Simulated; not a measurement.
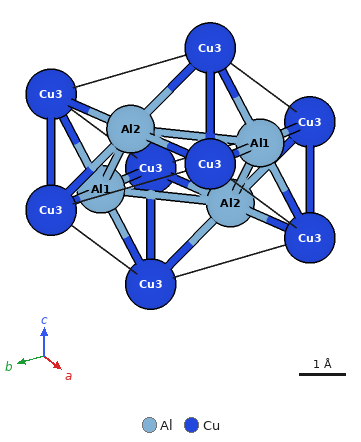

**Figure 1.** The structure (ball-and-stick view of the cell of the calculation, seen at an oblique angle; atoms are numbered from 1 in the order of the input).

**Al$_{2}$Cu: a changed input and its effect**

System: Al$_{2}$Cu (3 atoms in the cell).
Method of run A: DFT, r2SCAN, plane waves, PAW, no spin polarisation.

The structure derives from a Materials Project entry. Text and figures count atoms from 1; the logs count them from 0 in places.

**Input, run A**
```yaml
crystal:
  lattice:
    - [4.0880282804, 0.0, 0.0]
    - [0.0, 4.0880282804, 0.0]
    - [0.0, 0.0, 2.8513253925]
  atoms:
    - { symbol: Al, position: [0.5, 0.0, 0.5] }
    - { symbol: Al, position: [0.0, 0.5, 0.5] }
    - { symbol: Cu, position: [0.0, 0.0, 0.0] }
basis:
  ecutwfc: 500
kpoints:
  mp_grid: { grid: [8, 8, 12] }
hamiltonian:
  xc: r2scan
scf:
  occupations: { method: gaussian, width: 0.15 }
  convergence: { dr2_threshold: 1.0e-11 }
output:
  forces: true
  eigenvalues: true
  stress: true
```

Launched with:
```bash
dft run input.yaml --threads 1 --pin off --max-ram 2560MiB --backend cpu --events-out ev --progress --plain --runs-dir out
```

Hardware: 1 thread of Arm Neoverse V2, 128 GiB of memory available, shared host.

**Output, shortened to warnings, some set-up lines, iterations and results (run A)**
```
Basis set: ecut = 500 eV, 1227 PW (Γ), exchange–correlation on 120×120×96 points (64 copies of the dense FFT grid, shifted against one another)
Symmetry: 16 space group operations
k-points: 105 of 768
Initial density: superposition of atomic densities (neutral atoms: chi_scale 0, normalization atom), corrected by the library's trained network
[...]
SCF iter   1: F=—  HF=-7712.181570 eV  |F-HF|=—  |Δ(HF+E_count)|=         —  Δρ=1.79e-2  dr2=1.06e-1  dr2_τ=1.02e-2  ethr=1.77e-3  ⟨swp⟩=5.2  Hψ=9115  notcnv=0
SCF iter   2: F=—  HF=-7712.204380 eV  |F-HF|=—  |Δ(HF+E_count)|=   2.28e-2  Δρ=1.31e-2  dr2=4.32e-2  dr2_τ=5.56e-4  ethr=4.22e-4  ⟨swp⟩=2.0  Hψ=3859  notcnv=0  defer=27
SCF iter   3: F=—  HF=-7712.190271 eV  |F-HF|=—  |Δ(HF+E_count)|=   1.41e-2  Δρ=3.72e-3  dr2=7.33e-3  dr2_τ=2.49e-5  ethr=1.73e-4  ⟨swp⟩=2.1  Hψ=2961  notcnv=0  defer=27
SCF iter   4: F=—  HF=-7712.188656 eV  |F-HF|=—  |Δ(HF+E_count)|=   1.61e-3  Δρ=9.45e-4  dr2=3.59e-4  dr2_τ=4.83e-6  ethr=2.93e-5  ⟨swp⟩=1.3  Hψ=2611  notcnv=0  defer=27
SCF iter   5: F=—  HF=-7712.188687 eV  |F-HF|=—  |Δ(HF+E_count)|=   3.13e-5  Δρ=4.76e-4  dr2=1.04e-4  dr2_τ=5.84e-7  ethr=1.44e-6  ⟨swp⟩=2.1  Hψ=2525  notcnv=0  defer=27
SCF iter   6: F=—  HF=-7712.188664 eV  |F-HF|=—  |Δ(HF+E_count)|=   2.40e-5  Δρ=1.61e-4  dr2=1.18e-5  dr2_τ=4.82e-8  ethr=4.15e-7  ⟨swp⟩=2.1  Hψ=2654  notcnv=0  defer=27
SCF iter   7: F=—  HF=-7712.188659 eV  |F-HF|=—  |Δ(HF+E_count)|=   4.48e-6  Δρ=5.92e-5  dr2=1.33e-6  dr2_τ=2.91e-9  ethr=4.72e-8  ⟨swp⟩=1.7  Hψ=2212  notcnv=0  defer=27
SCF iter   8: F=—  HF=-7712.188660 eV  |F-HF|=—  |Δ(HF+E_count)|=   5.57e-7  Δρ=6.65e-6  dr2=2.71e-8  dr2_τ=6.47e-11  ethr=5.33e-9  ⟨swp⟩=2.5  Hψ=2550  notcnv=0  defer=27
SCF iter   9: F=—  HF=-7712.188660 eV  |F-HF|=—  |Δ(HF+E_count)|=   8.69e-9  Δρ=1.52e-6  dr2=2.33e-9  dr2_τ=1.35e-11  ethr=1.09e-10  ⟨swp⟩=2.0  Hψ=2621  notcnv=0  defer=27
SCF iter  10: F=—  HF=-7712.188660 eV  |F-HF|=—  |Δ(HF+E_count)|=  1.88e-10  Δρ=4.23e-7  dr2=1.28e-10  dr2_τ=7.92e-13  ethr=9.34e-12  ⟨swp⟩=2.0  Hψ=2588  notcnv=0  defer=27
SCF iter  11: F=-7712.188660 eV  HF=-7712.188660 eV  |F-HF|=1.18e-11  |Δ(HF+E_count)|=  1.00e-11  Δρ=1.23e-7  dr2=8.58e-12  dr2_τ=1.37e-13  ethr=1.00e-12  ⟨swp⟩=5.5  Hψ=8556  …
SCF 1 converged in 11 iterations: F = -7712.188660 eV  dr2 = 8.58e-12
SCF converged after 11 iterations
Free energy (F): -7712.188660 eV
Harris-Foulkes:  -7712.188660 eV  (|F-HF|=1.18e-11)
Internal energy: -7712.181739 eV  (E = F + TS)
E sigma→0 (E₀):  -7712.185199 eV
Entropy (-TS):   -0.006920 eV (-2.307 meV/atom)
Fermi energy:    9.602289 eV
--- Per-component energies (eV) ---
  E_band       = -519.380717
  E_kinetic    = 345.979347
  E_local      = -6170.060214  (includes V_loc(G=0)·N_el)
  E_nonlocal   = 408.342219
  E_hartree    = 2780.726508
  E_xc         = -158.056902
  E_vxc        = -188.877473  (∫ρ·V_xc dr)
  E_paw        = -2619.100662  (= ΣΔE_a)
  E_vpaw       = -488.230872  (= ΣTr[D̂ρ^β])
  E_aug_tail   = 0.000143  (compensation charges beyond the density's cutoff)
  E_vtau       = 12.012888  (kinetic-family band-sum trace: ∫τ·v_τ [+ j·A + Jᵃ·Aᵃ] dr)
  E_ewald      = -2299.590854
  E_core_change = -0.421324  (= ΣΔE_core)
  E_smearing   = -0.006920  (= −TS)
  E_closure    = -0.000000  (closes the sum)
  Σ components = -7712.188660   (vs F -7712.188660, Δ=0.00e0)
--- Forces (eV/Å), atoms counted from 1 ---
  atom   1  Al    -0.00000000    -0.00000000     0.00000000
  atom   2  Al    -0.00000000     0.00000000     0.00000000
  atom   3  Cu     0.00000000     0.00000000     0.00000000
  max |Σ_I F_I| component: 4.68e-31 eV/Å
--- Stress (GPa, compression-positive) ---
        0.312150       0.000000       0.000000
        0.000000       0.312150       0.000000
        0.000000       0.000000      -0.366083
  P = ⅓ Tr σ = 0.0861 GPa (0.861 kbar)
```

For run B the input was changed thus:
```diff
-  convergence: { dr2_threshold: 1.0e-11 }
+  write_density: true
+  write_potential: true
+  elf: true
+  volumetric_format: npy
```

Predict how the results change.

Both reach the same energy, so the change doesn't alter the result. The SCF takes 8 iterations against 11.

**Output, shortened to warnings, some set-up lines, iterations and results (run B)**
```
Basis set: ecut = 500 eV, 1227 PW (Γ), exchange–correlation on 120×120×96 points (64 copies of the dense FFT grid, shifted against one another)
Symmetry: 16 space group operations
k-points: 105 of 768
Initial density: superposition of atomic densities (neutral atoms: chi_scale 0, normalization atom), corrected by the library's trained network
[...]
SCF iter   1: F=—  HF=-7712.181570 eV  |F-HF|=—  |Δ(HF+E_count)|=         —  Δρ=1.79e-2  dr2=1.06e-1  dr2_τ=1.02e-2  ethr=1.77e-3  ⟨swp⟩=5.2  Hψ=9115  notcnv=0
SCF iter   2: F=—  HF=-7712.204380 eV  |F-HF|=—  |Δ(HF+E_count)|=   2.28e-2  Δρ=1.31e-2  dr2=4.32e-2  dr2_τ=5.56e-4  ethr=4.22e-4  ⟨swp⟩=2.0  Hψ=3859  notcnv=0  defer=27
SCF iter   3: F=—  HF=-7712.190271 eV  |F-HF|=—  |Δ(HF+E_count)|=   1.41e-2  Δρ=3.72e-3  dr2=7.33e-3  dr2_τ=2.49e-5  ethr=1.73e-4  ⟨swp⟩=2.1  Hψ=2961  notcnv=0  defer=27
SCF iter   4: F=—  HF=-7712.188656 eV  |F-HF|=—  |Δ(HF+E_count)|=   1.61e-3  Δρ=9.45e-4  dr2=3.59e-4  dr2_τ=4.83e-6  ethr=2.93e-5  ⟨swp⟩=1.3  Hψ=2611  notcnv=0  defer=27
SCF iter   5: F=—  HF=-7712.188687 eV  |F-HF|=—  |Δ(HF+E_count)|=   3.13e-5  Δρ=4.76e-4  dr2=1.04e-4  dr2_τ=5.84e-7  ethr=1.44e-6  ⟨swp⟩=2.1  Hψ=2525  notcnv=0  defer=27
SCF iter   6: F=—  HF=-7712.188664 eV  |F-HF|=—  |Δ(HF+E_count)|=   2.40e-5  Δρ=1.61e-4  dr2=1.18e-5  dr2_τ=4.82e-8  ethr=4.15e-7  ⟨swp⟩=2.1  Hψ=2654  notcnv=0  defer=27
SCF iter   7: F=—  HF=-7712.188660 eV  |F-HF|=—  |Δ(HF+E_count)|=   3.88e-6  Δρ=5.92e-5  dr2=1.33e-6  dr2_τ=2.92e-9  ethr=4.72e-8  ⟨swp⟩=1.7  Hψ=2212  notcnv=0  defer=27
SCF iter   8: F=-7712.188660 eV  HF=-7712.188660 eV  |F-HF|=2.70e-9  |Δ(HF+E_count)|=   4.33e-8  Δρ=6.64e-6  dr2=2.72e-8  dr2_τ=6.46e-11  ethr=4.00e-10  ⟨swp⟩=7.5  Hψ=11410  …
SCF 1 converged in 8 iterations: F = -7712.188660 eV  dr2 = 2.72e-8
SCF converged after 8 iterations
Free energy (F): -7712.188660 eV
Harris-Foulkes:  -7712.188660 eV  (|F-HF|=2.70e-9)
Internal energy: -7712.181739 eV  (E = F + TS)
E sigma→0 (E₀):  -7712.185199 eV
Entropy (-TS):   -0.006920 eV (-2.307 meV/atom)
Fermi energy:    9.602313 eV
--- Per-component energies (eV) ---
  E_band       = -519.378436
  E_kinetic    = 345.979224
  E_local      = -6170.051578  (includes V_loc(G=0)·N_el)
  E_nonlocal   = 408.341322
  E_hartree    = 2780.718727
  E_xc         = -158.056967
  E_vxc        = -188.877535  (∫ρ·V_xc dr)
  E_paw        = -2619.100432  (= ΣΔE_a)
  E_vpaw       = -488.232556  (= ΣTr[D̂ρ^β])
  E_aug_tail   = 0.000143  (compensation charges beyond the density's cutoff)
  E_vtau       = 12.012873  (kinetic-family band-sum trace: ∫τ·v_τ [+ j·A + Jᵃ·Aᵃ] dr)
  E_ewald      = -2299.590854
  E_core_change = -0.421324  (= ΣΔE_core)
  E_smearing   = -0.006920  (= −TS)
  E_closure    = -0.000000  (closes the sum)
  Σ components = -7712.188660   (vs F -7712.188660, Δ=0.00e0)
--- Forces (eV/Å), atoms counted from 1 ---
  atom   1  Al    -0.00000000    -0.00000000     0.00000000
  atom   2  Al    -0.00000000     0.00000000     0.00000000
  atom   3  Cu     0.00000000     0.00000000     0.00000000
  max |Σ_I F_I| component: 5.42e-31 eV/Å
--- Stress (GPa, compression-positive) ---
        0.311909       0.000000       0.000000
        0.000000       0.311909       0.000000
        0.000000       0.000000      -0.366292
  P = ⅓ Tr σ = 0.0858 GPa (0.858 kbar)
```

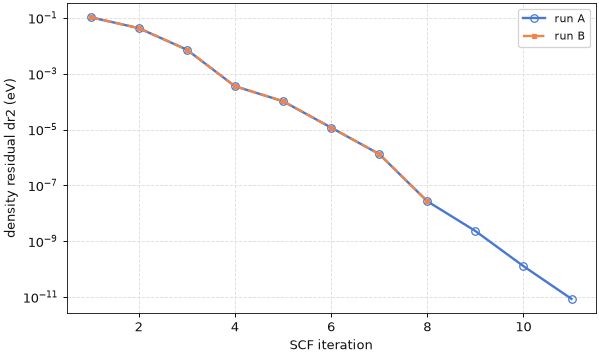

**Figure 2.** Convergence of the two runs: density residual dr2 against the SCF iteration. Run A takes 11 iterations in all, and run B takes 8.

**The two runs side by side**

| quantity | run A | run B |
| --- | --- | --- |
| outcome | converged | converged |
| free energy per atom (eV) | −2570.7296 | −2570.7296 |
| energy per atom, smearing taken to zero (eV) | −2570.7284 | −2570.7284 |
| gap on the mesh (eV) | 0.00 | 0.00 |
| pressure (GPa) | 0.09 | 0.09 |
| largest force (eV/Å) | 0.000 | 0.000 |
| SCF iterations | 11 | 8 |
| irreducible k-points | 105 | 105 |
| plane waves at Γ | 1227 | 1227 |
| wall time (shared host) | 13 s | 15 s |
